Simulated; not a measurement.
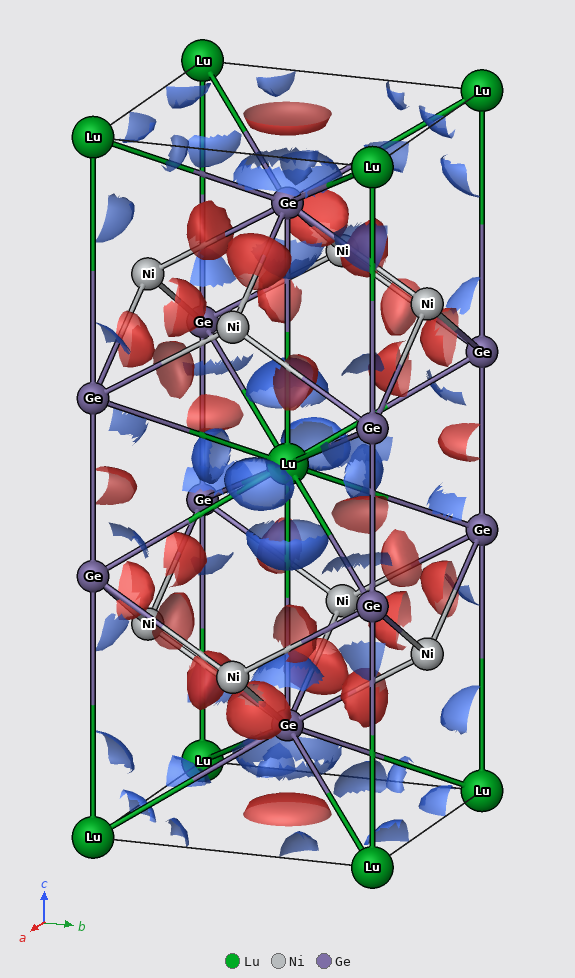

Figure. LuNi2Ge2. Deformation density (self-consistent density less superposed neutral spherical atoms): red surfaces at +0.04 and blue ones at −0.04 e/Å³, in the conventional cell seen slightly off an axis (the regions close to the nuclei are left out). Cores are masked to 1.0 Å (Lu), 0.8 Å (Ni) and 0.8 Å (Ge).

Space group I4/mmm; the calculation finds a residual pressure of about 4 GPa at this fixed cell; computed without spin polarisation. The cell comes from a database of computed structures, not from a measurement.

These are results of DFT PBE, scalar-relativistic, plane waves, PAW, not measurements.

In a PAW calculation such maps are meaningful between the atoms, not at the nuclei.

Describe the bonding charge.

Ge–Ni (2.32 Å): Δρ is +0.06 e/Å³ at the midpoint.
Ge–Ge (2.46 Å): Δρ is +0.07 e/Å³ at the midpoint.
Ni–Ni (2.82 Å): Δρ is +0.010 e/Å³ at the midpoint.
Ge–Lu (3.07 Å): Δρ is about zero at the midpoint.
Over the whole cell, outside the masked cores, the largest gain, 0.07 e/Å³, lies 1.2 Å from a germanium nucleus, and the largest loss lies at the edge of the masked cores of Lu and Ge.
In all about 0.16 e an atom is rearranged against the free atoms.
Bader charges: Lu +1.62, Ni −0.37 and Ge −0.44 e. Among metals such charges hang on how the charge between the atoms is shared out.

Run time: 33 s on 2 threads of Intel(R) Xeon(R) Platinum 8375C CPU @ 2.90GHz (Ice Lake), with other jobs on the host, peak memory 0.67 GiB.
